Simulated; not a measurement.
**Geometry relaxation, with input and output: MgO**

- system: MgO (2 atoms in the cell)
- method: DFT PBEsol, scalar-relativistic, plane waves, PAW, no spin polarisation

The structure derives from an entry of the Crystallography Open Database. Figures and captions count atoms from 1; the log counts them from 0 in places.

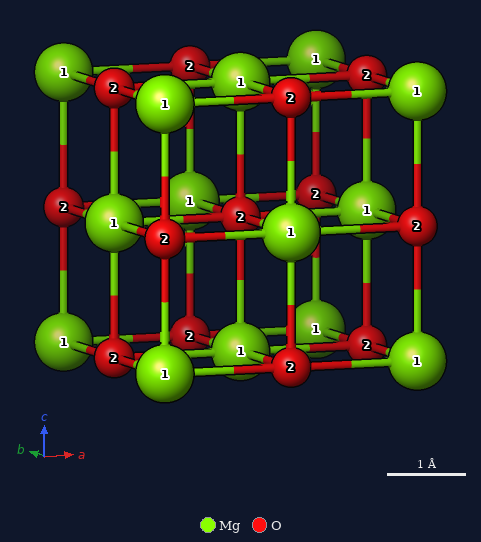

*The starting structure (ball-and-stick view of the cell 4 times as large as that of the calculation, set on its symmetry axes, seen slightly off an axis; atoms are numbered from 1 in the order of the input).*

## Input file
```yaml
crystal:
  lattice:
    - [0.0, 1.7482935923, 1.7482935923]
    - [1.7482935923, 0.0, 1.7482935923]
    - [1.7482935923, 1.7482935923, 0.0]
  atoms:
    - { symbol: Mg, position: [0.0, 0.0, 0.0] }
    - { symbol: O, position: [0.5, 0.5, 0.5] }
basis:
  ecutwfc: 420
kpoints:
  mp_grid: { grid: [12, 12, 12] }
hamiltonian:
  xc: pbesol
scf:
  occupations: { method: fixed }
output:
  forces: true
  stress: true
  eigenvalues: true
  write_density: true
  write_potential: true
  elf: true
  volumetric_format: npy
relax:
  adjacent_minimum: "off"
  f_tol: 0.002
  max_steps: 60
  cell: { stress_tol: 0.14, p_target: 280.0 }
```

Launched with:
```bash
dft run input.yaml --threads 1 --pin off --max-ram 2560MiB --backend cpu --events-out ev --progress --plain --runs-dir out
```

## Log
```
Engine: dft, aarch64-unknown-linux-gnu
Pseudopotentials: kind: paw
Pseudopotential: Mg, paw, valence charge 10, recommended cutoff 420 eV (normal), Mg.paw
Pseudopotential: O, paw, valence charge 6, recommended cutoff 420 eV (normal), O.paw
Functional definition: PBEsol
  exchange = pbesol_x
  correlation = pbesol_c
Crystal: 2 atoms, lattice volume = 10.687 Å³
Basis set: ecut = 420 eV, 181 PW (Γ), exchange–correlation on 36×36×36 points (8 copies of the dense FFT grid, shifted against one another)
Bands: 12, of which v1, the nominal top of the filled ones, is band 8 counted from 1 (7 counted from 0)
Symmetry: 48 space group operations
Space group: Fm-3m (ITA 225), of the structure as read, at distance tolerance 2.2e-5 Å
k-points: 72 of 1728
Non-local potential: Mg, projectors of the file, l = 0: 3, l = 1: 2, l = 2: 1
Non-local potential: O, projectors of the file, l = 0: 2, l = 1: 2, l = 2: 1
PAW form: soft (Blöchl's): semilocal exchange-correlation on the pseudo side does not see the compensation charge
PAW frozen core: Mg, regenerated for the run's functional, and the local potential with it (the file was generated under x = pbe(κ = 0.804, μ = 0.2195149727645171), c = pbe(β = 0.06672455060314922))
PAW frozen core: O, regenerated for the run's functional, and the local potential with it (the file was generated under x = pbe(κ = 0.804, μ = 0.2195149727645171), c = pbe(β = 0.06672455060314922))
PAW one-centre angular grid: Mg, 110 points (default); XC on 64 Gauss nodes
PAW one-centre angular grid: O, 110 points (default); XC on 64 Gauss nodes
Initial density: superposition of atomic densities (neutral atoms: chi_scale 0, normalization atom), corrected by the library's trained network
Initial wavefunctions: pseudopotential atomic-orbital guess
Functional: x = pbesol(κ = 0.804, μ = 0.12345679012345678), c = pbesol(β = 0.046)
SCF iter   1: F=—  HF=-2471.600667 eV  |F-HF|=—  |Δ(HF+E_count)|=         —  Δρ=4.33e-2  dr2=1.39e-1  ethr=1.77e-3  ⟨swp⟩=4.9  Hψ=4533  notcnv=0  defer=137
preconditioner: auto → none  [insulator: Δε(μ)=8.254 eV  Ē_g=39.027 eV  n_scr=0 (ndim 8)  ℏωp=42.5 eV  f_vac=0.000  ε∞_Penn≈2.2]
SCF iter   2: F=—  HF=-2471.550755 eV  |F-HF|=—  |Δ(HF+E_count)|=   4.99e-2  Δρ=1.03e-2  dr2=4.88e-3  ethr=8.68e-4  ⟨swp⟩=2.3  Hψ=1715  notcnv=0  defer=141
SCF iter   3: F=—  HF=-2471.548962 eV  |F-HF|=—  |Δ(HF+E_count)|=   1.79e-3  Δρ=3.03e-3  dr2=4.96e-4  ethr=3.05e-5  ⟨swp⟩=2.1  Hψ=1259  notcnv=0  defer=142
SCF iter   4: F=—  HF=-2471.548825 eV  |F-HF|=—  |Δ(HF+E_count)|=   1.37e-4  Δρ=1.32e-4  dr2=8.35e-7  ethr=3.10e-6  ⟨swp⟩=2.0  Hψ=1586  notcnv=0  defer=142
SCF iter   5: F=—  HF=-2471.548835 eV  |F-HF|=—  |Δ(HF+E_count)|=   9.55e-6  Δρ=2.16e-5  dr2=1.89e-8  ethr=5.22e-9  ⟨swp⟩=2.5  Hψ=1470  notcnv=0
SCF iter   6: F=-2471.548835 eV  HF=-2471.548835 eV  |F-HF|=1.07e-9  |Δ(HF+E_count)|=   3.44e-9  Δρ=3.69e-6  dr2=4.72e-10  ethr=1.18e-10  ⟨swp⟩=6.8  Hψ=5643  notcnv=0
SCF 1 converged in 6 iterations: F = -2471.548835 eV  dr2 = 4.72e-10
  greatest PAW one-centre occupation: 1.003 electrons in one spin orbital (limit 2), on the Mg atom at site 0 (counted from 0), in its partial waves of l = 1
relax step   1: F+E_penalty+E_count = -2471.54883479 eV  Δ(F+E_penalty+E_count) = +0.000e0 eV  max|allowed force component| = 3.195e-29 eV/Å  Δτ_max = 0.0000 Å  P = +278.947 GPa  Ω = 10.687 Å³  (6 SCF iters, dr2 threshold 1.00e-7 eV, accepted)
Crystal: 2 atoms, lattice volume = 10.682 Å³
Initial density: handed on by an earlier stage of this run
Initial wavefunctions: those handed on with the density
iter 1 solved again at ethr=1.60e-8 eV; its pass at ethr=3.10e-3 eV (dr2=2.56e-6 eV) is discarded
SCF iter   1: F=—  HF=-2471.539551 eV  |F-HF|=—  |Δ(HF+E_count)|=         —  Δρ=1.81e-4  dr2=2.43e-6  ethr=1.60e-8  ⟨swp⟩=1.0  Hψ=4591  notcnv=0
preconditioner: auto → none  [insulator: Δε(μ)=8.785 eV  Ē_g=39.014 eV  n_scr=0 (ndim 8)  ℏωp=42.5 eV  f_vac=0.000  ε∞_Penn≈2.2]
SCF iter   2: F=-2471.539558 eV  HF=-2471.539558 eV  |F-HF|=6.43e-8  |Δ(HF+E_count)|=   6.76e-6  Δρ=4.01e-5  dr2=6.20e-8  ethr=1.25e-9  ⟨swp⟩=7.3  Hψ=6286  notcnv=0
SCF 2 converged in 2 iterations: F = -2471.539558 eV  dr2 = 6.20e-8
relax step   2: F+E_penalty+E_count = -2471.53955753 eV  Δ(F+E_penalty+E_count) = +9.277e-3 eV  max|allowed force component| = 1.670e-29 eV/Å  Δτ_max = 0.0000 Å  P = +279.494 GPa  Ω = 10.682 Å³  energy of the carried Pulay correction = +3.985e-5 eV  (2 SCF iters, dr2 threshold 2.00e-7 eV, accepted)
Crystal: 2 atoms, lattice volume = 10.677 Å³
iter 1 solved again at ethr=1.03e-8 eV; its pass at ethr=3.10e-3 eV (dr2=1.65e-6 eV) is discarded
SCF iter   1: F=—  HF=-2471.530956 eV  |F-HF|=—  |Δ(HF+E_count)|=         —  Δρ=1.38e-4  dr2=1.54e-6  ethr=1.03e-8  ⟨swp⟩=1.1  Hψ=4598  notcnv=0
preconditioner: auto → none  [insulator: Δε(μ)=8.783 eV  Ē_g=39.020 eV  n_scr=0 (ndim 8)  ℏωp=42.5 eV  f_vac=0.000  ε∞_Penn≈2.2]
SCF iter   2: F=—  HF=-2471.530963 eV  |F-HF|=—  |Δ(HF+E_count)|=   7.04e-6  Δρ=4.15e-5  dr2=5.42e-8  ethr=1.25e-9  ⟨swp⟩=7.2  Hψ=6202  notcnv=0
SCF iter   3: F=-2471.530963 eV  HF=-2471.530963 eV  |F-HF|=1.36e-9  |Δ(HF+E_count)|=   1.69e-8  Δρ=1.42e-5  dr2=9.83e-9  ethr=3.39e-10  ⟨swp⟩=8.1  Hψ=5187  notcnv=0
SCF 3 converged in 3 iterations: F = -2471.530963 eV  dr2 = 9.83e-9
relax step   3: F+E_penalty+E_count = -2471.53096336 eV  Δ(F+E_penalty+E_count) = +8.594e-3 eV  max|allowed force component| = 2.695e-29 eV/Å  Δτ_max = 0.0000 Å  P = +279.991 GPa  Ω = 10.677 Å³  energy of the carried Pulay correction = +7.671e-5 eV  (3 SCF iters, dr2 threshold 2.00e-7 eV, accepted)
Initial wavefunctions: pseudopotential atomic-orbital guess (no wavefunctions were taken with the density)
iter 1 solved again at ethr=2.53e-8 eV; its pass at ethr=3.10e-3 eV (dr2=4.05e-6 eV) is discarded
SCF iter   1: F=—  HF=-2471.530812 eV  |F-HF|=—  |Δ(HF+E_count)|=         —  Δρ=2.84e-5  dr2=1.84e-8  ethr=2.53e-8  ⟨swp⟩=3.3  Hψ=6887  notcnv=0  defer=140
preconditioner: auto → none  [insulator: Δε(μ)=8.782 eV  Ē_g=39.020 eV  n_scr=0 (ndim 8)  ℏωp=42.5 eV  f_vac=0.000  ε∞_Penn≈2.2]
SCF iter   2: F=—  HF=-2471.530821 eV  |F-HF|=—  |Δ(HF+E_count)|=   8.74e-6  Δρ=1.34e-5  dr2=4.18e-9  ethr=1.15e-10  ⟨swp⟩=2.1  Hψ=1374  notcnv=0  defer=87
SCF iter   3: F=-2471.530821 eV  HF=-2471.530821 eV  |F-HF|=5.41e-11  |Δ(HF+E_count)|=  6.68e-10  Δρ=1.16e-6  dr2=7.35e-11  ethr=1.00e-12  ⟨swp⟩=7.1  Hψ=5493  notcnv=0
SCF 4 converged in 3 iterations: F = -2471.530821 eV  dr2 = 7.35e-11
relax step   4: F+E_penalty+E_count = -2471.53082102 eV  Δ(F+E_penalty+E_count) = +1.423e-4 eV  max|allowed force component| = 2.827e-29 eV/Å  Δτ_max = 0.0000 Å  P = +279.977 GPa  Ω = 10.677 Å³  stress off target by 2.28e-2 GPa  SCF on the basis re-selected at this cell (its energy is not comparable with the rows above)  (3 SCF iters)
```

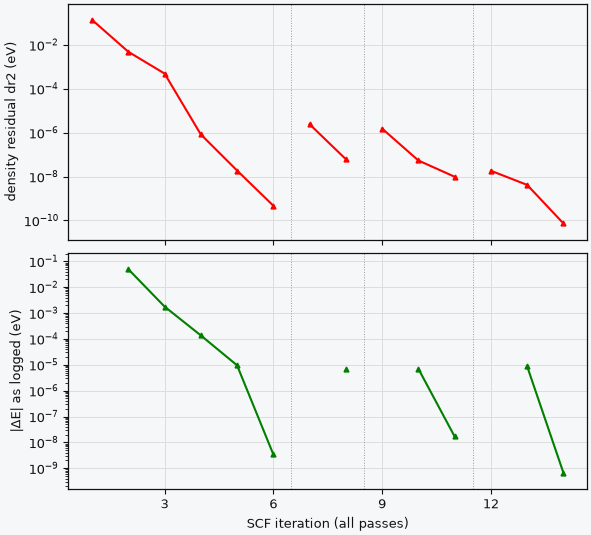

*Convergence of the self-consistent field: density residual dr2 and size of the energy change against the SCF iteration. The dotted lines part the SCF passes of the relaxation: geometry steps, rejected trials and re-solves on a re-selected basis.*

The passes take 6, 2, 3 and 3 iterations.

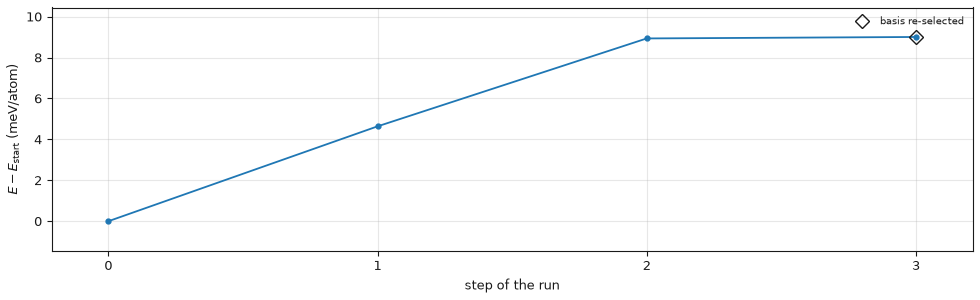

*Progress of the relaxation, step by step (the first geometry is step 0 here and step 1 in the log).*

Over 2 geometry steps the energy rises by 8.9 meV per atom. With the target pressure of 280 GPa, the enthalpy E + pV changes by −0.1 meV per atom. All forces vanish by symmetry, so only the cell relaxes. The pressure goes from 278.95 to 279.98 GPa. The atoms keep their places relative to the cell (all moves are under 0.005 Å). The volume changes by −0.1 %, with a = b = c 3.497 → 3.495 Å (0.0 %). The space group stays Fm-3m (No. 225). A last SCF at the same geometry on a re-selected plane-wave basis shifts the energy by +0.1 meV per atom.

```
basis re-selected at this cell: Δ(F+E_penalty+E_count) = +1.423e-4 eV, ΔP = -0.014 GPa vs the last step (what re-selecting the basis moved, of the pressure what is left beyond the Pulay correction that the steps carried, after the strain that the cell walked since its last selection, with what the two solves' SCF thresholds leave and, on support functions, any second-order correction that the steps lacked; it is no measure of the basis error at this ecutwfc). This SCF's stress stands 2.28e-2 GPa from its target on what of the cell is left free (relax.cell.stress_tol is 1.40e-1 GPa) and its largest allowed force component is 2.83e-29 eV/Å (relax.f_tol is 2.00e-3 eV/Å): within both
SCF converged after 3 iterations
Free energy (F): -2471.530821 eV
Harris-Foulkes:  -2471.530821 eV  (|F-HF|=5.41e-11)
Internal energy: -2471.530821 eV  (E = F + TS)
E sigma→0 (E₀):  -2471.530821 eV
Fermi energy:    17.459190 eV
--- Per-component energies (eV) ---
  E_band       = -145.889052
  E_kinetic    = 278.283207
  E_local      = -1228.218650  (includes V_loc(G=0)·N_el)
  E_nonlocal   = 146.380394
  E_hartree    = 427.176541
  E_xc         = -110.794278
  E_vxc        = -143.084723  (∫ρ·V_xc dr)
  E_paw        = -430.757980  (= ΣΔE_a)
  E_vpaw       = -53.605154  (= ΣTr[D̂ρ^β])
  E_aug_tail   = 0.002637  (compensation charges beyond the density's cutoff)
  E_ewald      = -1553.696841
  E_core_change = 0.094150  (= ΣΔE_core)
  E_smearing   = -0.000000  (= −TS)
  E_closure    = -0.000000  (closes the sum)
  Σ components = -2471.530821   (vs F -2471.530821, Δ=0.00e0)
--- Forces (eV/Å), atoms counted from 1 ---
  atom   1  Mg    -0.00000000     0.00000000    -0.00000000
  atom   2  O      0.00000000    -0.00000000    -0.00000000
  max |Σ_I F_I| component: 5.29e-29 eV/Å
--- Stress (GPa, compression-positive) ---
      279.977160      -0.000000       0.000000
       -0.000000     279.977160       0.000000
        0.000000      -0.000000     279.977160
  P = ⅓ Tr σ = 279.9772 GPa (2799.772 kbar)
--- Band table (eV; the first three rows and the last of 72) ---
  k-point 0: bands = ["-53.4328", "-20.1099", "-20.1099", "-20.1099", "-3.5996", "17.4592", "17.4592", "17.4592", "29.6657", "35.9682", "35.9682", "35.9682"]
  k-point 1: bands = ["-53.4249", "-20.1652", "-20.1131", "-20.1131", "-3.4061", "16.8638", "17.3311", "17.3311", "30.0491", "34.8122", "36.3006", "36.3006"]
  k-point 2: bands = ["-53.4031", "-20.3131", "-20.1217", "-20.1217", "-2.8548", "15.3571", "16.9947", "16.9947", "30.6301", "33.6621", "37.2015", "37.2015"]
  k-point 71: bands = ["-53.2749", "-20.5149", "-20.5149", "-20.3616", "0.4083", "12.3561", "12.3561", "14.2712", "32.7545", "32.7545", "37.7188", "41.9485"]
--- Relaxed structure (3 steps of the walk, 3 accepted, 1 SCFs on fresh bases) ---
  F+E_penalty+E_count = -2471.53082102 eV   max|allowed force component| = 2.827e-29 eV/Å   (the final SCF, on the basis selected at the relaxed cell)
  cell:  # Å, volume = 10.6771 Å³
    - [3.59860649823251e-34, 1.7477323446481736, 1.7477323446481736]
    - [1.7477323446481736, -1.1783047826071047e-34, 1.7477323446481736]
    - [1.7477323446481736, 1.7477323446481736, 7.547519823726592e-34]
  atoms:
    - { symbol: Mg, position: [3.1556409313388887e-36, -2.0798542502006532e-36, -2.079854250201697e-36] }
    - { symbol: O, position: [0.49999999999999994, 0.49999999999999994, 0.49999999999999994] }
```

## Trajectory as extended XYZ (Å, eV, eV/Å), 4 frames, from step=1 to step=4
```
2
Lattice="0.0000 1.7483 1.7483 1.7483 0.0000 1.7483 1.7483 1.7483 0.0000" Properties=species:S:1:pos:R:3:forces:R:3 step=1 energy=-2471.54884 pressure_GPa=278.95
Mg    0.0000    0.0000    0.0000    0.0000   0.0000   0.0000
O     1.7483    1.7483    1.7483    0.0000   0.0000   0.0000
2
Lattice="0.0000 1.7480 1.7480 1.7480 0.0000 1.7480 1.7480 1.7480 0.0000" Properties=species:S:1:pos:R:3:forces:R:3 step=2 energy=-2471.53956 pressure_GPa=279.49
Mg    0.0000    0.0000    0.0000    0.0000   0.0000   0.0000
O     1.7480    1.7480    1.7480    0.0000   0.0000   0.0000
2
Lattice="0.0000 1.7477 1.7477 1.7477 0.0000 1.7477 1.7477 1.7477 0.0000" Properties=species:S:1:pos:R:3:forces:R:3 step=3 energy=-2471.53096 pressure_GPa=279.99
Mg    0.0000    0.0000    0.0000    0.0000   0.0000   0.0000
O     1.7477    1.7477    1.7477    0.0000   0.0000   0.0000
2
Lattice="0.0000 1.7477 1.7477 1.7477 0.0000 1.7477 1.7477 1.7477 0.0000" Properties=species:S:1:pos:R:3:forces:R:3 step=4 energy=-2471.53082 pressure_GPa=279.98
Mg    0.0000    0.0000    0.0000    0.0000   0.0000   0.0000
O     1.7477    1.7477    1.7477    0.0000   0.0000   0.0000
```

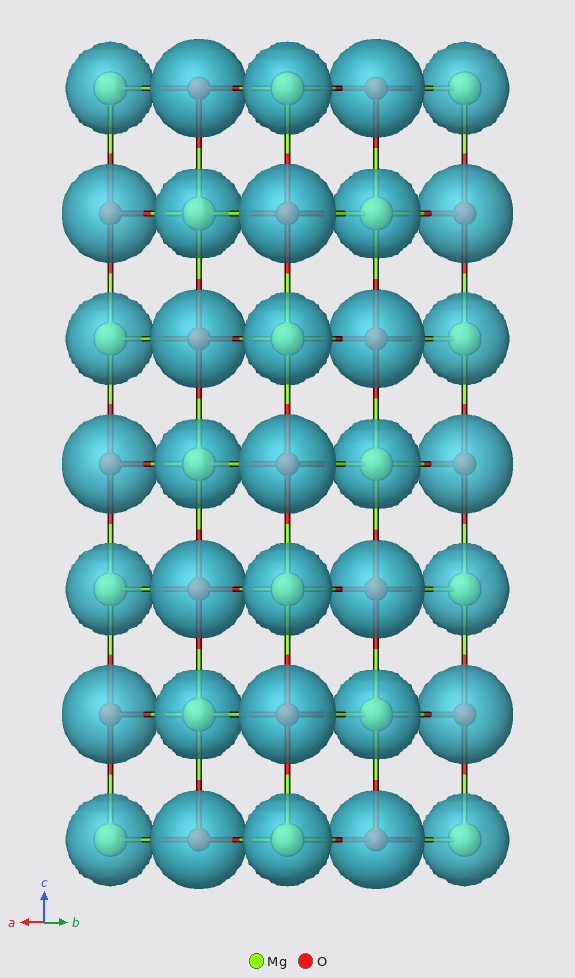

*Isosurface of the valence pseudo-density at 1.5 e/Å³ (cyan), seen along [110]. Sticks mark near contacts. The outline is the cell set on symmetry axes.*

At this value the density breaks into separate islands; it holds about 75 % of the electrons treated as valence (semicore included). It is pinched off along the Mg–O (1.75 Å) contacts. On the grid the lowest density along these lines, outside the cores, is 0.66 e/Å³ (Mg–O, 1.75 Å). The plotted fields are those of the smooth pseudo-waves, so they aren't physical inside the PAW spheres.

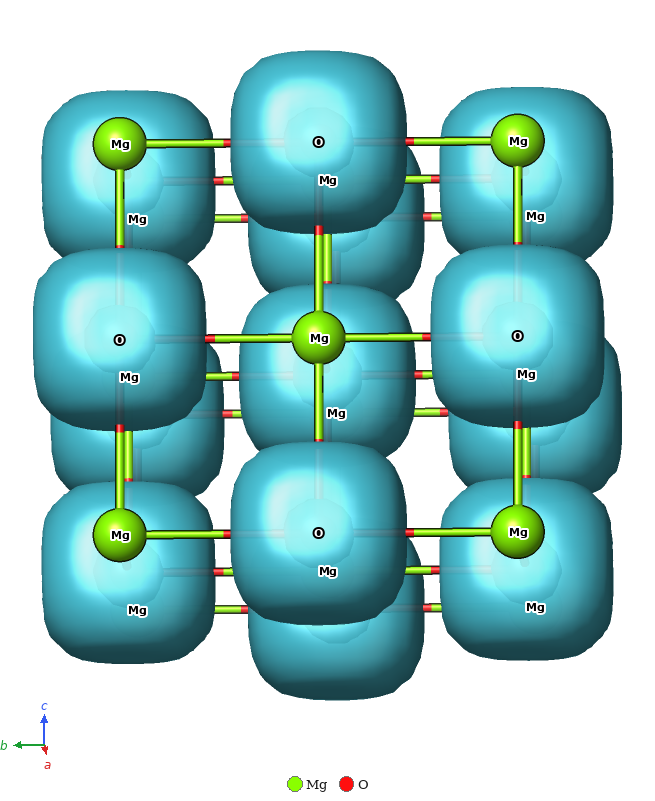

*Isosurface of the ELF at 0.6 (cyan), seen at an oblique angle. Core shells and regions of very low density are left out. Sticks mark near contacts. The outline is the cell set on symmetry axes.*

Values along some short contacts: Mg–O (1.75 Å): the ELF is about 0.35 at the midpoint.

## Summary

```tsv
quantity	value
outcome	converged
space group (tolerance 0.01 Å)	Fm-3m (225)
electrons treated	16
free energy	−2471.5308 eV
Fermi energy	17.459 eV
gap on the k-point mesh	8.78 eV
pressure	279.98 GPa
final volume	10.68 Å³
largest force (length of the vector) at the end	under 0.001 eV/Å
final cell	a = 2.472 Å, b = 2.472 Å, c = 2.472 Å, α = 60.00°, β = 60.00°, γ = 60.00°
hardware	1 thread of Arm Neoverse V1, 24 GiB of memory available, shared host
wall time	3.8 s
peak memory	0.26 GiB
```

The cell was relaxed to the target pressure of the input; what is minimised is then the enthalpy E + pV.
